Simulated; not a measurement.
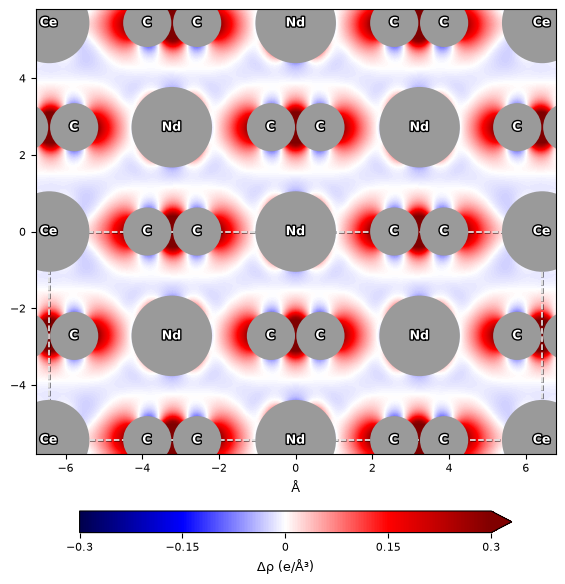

CeNd₃C₈. Deformation density (self-consistent density less superposed neutral spherical atoms): a map on the (110) plane of the conventional cell, with grey discs over the atomic cores. Cores are masked to 1.0 Å (Ce), 1.0 Å (Nd) and 0.6 Å (C).

Space group P4/mmm; spin-polarised. Net moment 10.8 μB in the 12-atom cell of the calculation; other magnetic orders weren't tried. The f shell is treated without a Hubbard term, which puts its levels too near the Fermi level and can give the wrong valence. The cell comes from a database of computed structures, not from a measurement.

The calculation used an electronic-structure code, DFT PBE, scalar-relativistic, plane waves, PAW.

Core electrons are frozen (PAW), so the fields are smoothed inside the atomic spheres.

Q: Read the map: where is density gained and where lost?

A: C–C (1.29 Å): Δρ is +0.84 e/Å³ at the midpoint, where it peaks: a build-up of bond charge.
C–Nd (2.55 Å): Δρ is +0.04 e/Å³ at the midpoint.
C–Ce (2.56 Å): Δρ is +0.06 e/Å³ at the midpoint.
Over the whole cell, outside the masked cores, the largest gain lies in the shortest C–C contact, between the masked cores, and the largest loss lies at the edge of the masked core of C.
In all about 0.26 e an atom is rearranged against the free atoms.

Caution: this solution isn't shown to be the electronic ground state.

Cost of the run: 14 min on 2 threads of Arm Neoverse N1, with other jobs on the host, peak memory 2 GiB.
